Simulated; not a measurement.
Y: several calculations on one system

**1. Relaxation**

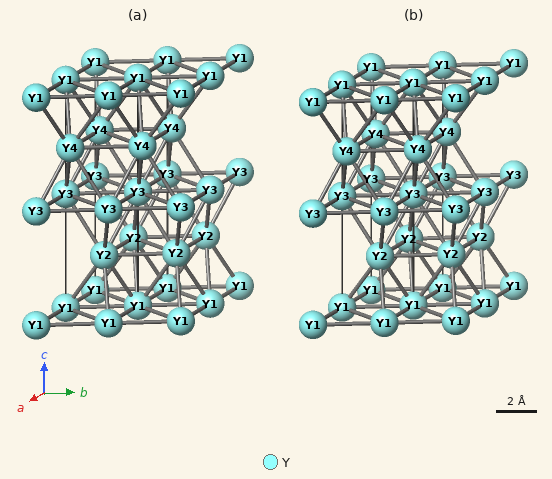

The structure of solid Y (set up in P6_3/mmc) before (left) and after (right) a relaxation, at one scale.

A ball-and-stick model of the cell of the calculation, repeated 2 × 2 × 1 with one cell outlined, seen slightly off an axis.

Method: DFT PBE, scalar-relativistic, plane waves, PAW. Set-up: plane-wave cutoff 420 eV; k-point mesh 12 × 12 × 4; occupations gaussian; smearing width 0.1 eV; no spin polarisation; cell and atoms relaxed; force threshold 0.005 eV/Å; at most 80 steps.

What changed between the two?

Over 2 accepted moves (3 points after the start) the energy falls by 9.1 meV per atom. All forces vanish by symmetry, so only the cell relaxes. Pressure: −1.72 GPa at the start and 0.00 GPa at the end. At 1 point the geometry stayed and the basis and grid were re-selected for the new cell (energy shift of less than 0.05 meV per atom at most each time). The atoms keep their places relative to the cell (all moves are under 0.005 Å). The volume changes by −4.6 %, with a = b 3.643 → 3.598 Å (−1.2 %), c 11.844 → 11.584 Å (−2.2 %). Near-neighbour distances that change, for instance: Y1–Y2 3.632 → 3.564 Å, Y1–Y1 3.643 → 3.598 Å. The space group stays P6_3/mmc (No. 194).

**2. A change**

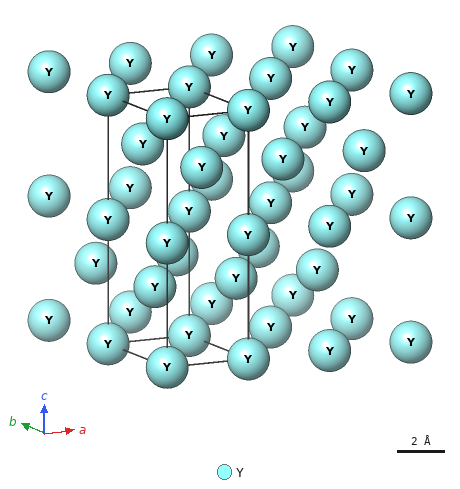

The starting point is crystalline Y (set up in P6_3/mmc). The picture is a spheres-only view of the cell of the calculation, repeated 3 × 2 × 1 with one cell outlined, seen from a free direction.

The calculation used DFT PBE, scalar-relativistic, plane waves, PAW. Settings: plane-wave cutoff 420 eV; occupations gaussian; smearing width 0.1 eV; no spin polarisation. The k-mesh is chosen for each cell (12×12×4, 18×18×6).

Now this is done to it. Every yttrium atom is replaced by aluminium, which gives Al. Cell and atoms are relaxed again (to zero pressure within 0.1 GPa, forces under 0.01 eV/Å).

Question: What does the calculation give for the changed structure?

Answer: The volume per atom goes from 32.47 to 16.55 Å³. Cell: a = b 3.598 → 2.855 Å (−20.7 %), c 11.584 → 9.383 Å (−19.0 %). Volume −49.0 %. The space group stays P6_3/mmc (No. 194).

Drawn alike, the variant:

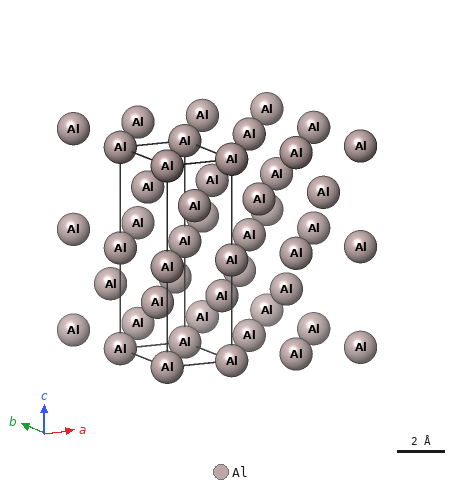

**3. Series**

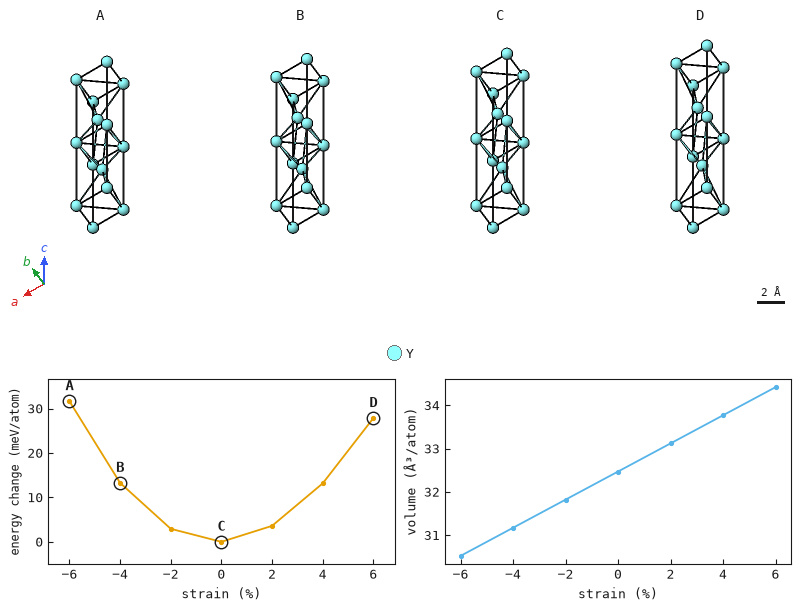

Members of a series of calculations on a crystal of Y (set up in P6_3/mmc), marked on the first curve. A ball-and-stick model of the cell of the calculation, seen from a free direction.

Method: DFT PBE, scalar-relativistic, plane waves, PAW. Settings: plane-wave cutoff 420 eV; k-point mesh 18 × 18 × 6; occupations gaussian; smearing width 0.1 eV; no spin polarisation.

Q: Describe the series.

A: Strain along c alone, the other axes held, atoms relaxed. A (strain −6.0 %): energy change 31.6 meV/atom, volume 30.52 Å³ per atom. B (strain −4.0 %): energy change 13.3 meV/atom, volume 31.17 Å³ per atom. C (strain 0.0 %): energy change 0.0 meV/atom, volume 32.47 Å³ per atom. D (strain 6.0 %): energy change 27.8 meV/atom, volume 34.42 Å³ per atom. The rest compares A with D. The drawn cell changes as follows: a = b unchanged at 3.598 Å, c 10.889 → 12.279 Å (+12.8 %); the volume changes by +12.8 %. Among the bonded contacts that change: Y–Y 3.424 → 3.707 Å.

Wall time of the runs with 4 atoms in the input, where recorded: PBE single point (7 runs), 9.9 to 14 s each; PBE cell relaxation (2 runs), 19 to 53 s each. They ran on one thread of Arm Neoverse V1 or Intel Xeon 6975P-C (Granite Rapids). Launch command: `dft run input.yaml --threads 1 --pin off --max-ram 2560MiB --backend cpu --events-out ev --progress --plain --runs-dir out`. This isn't a like-for-like benchmark. The hosts were shared, so the times are rough. The program was a development build.
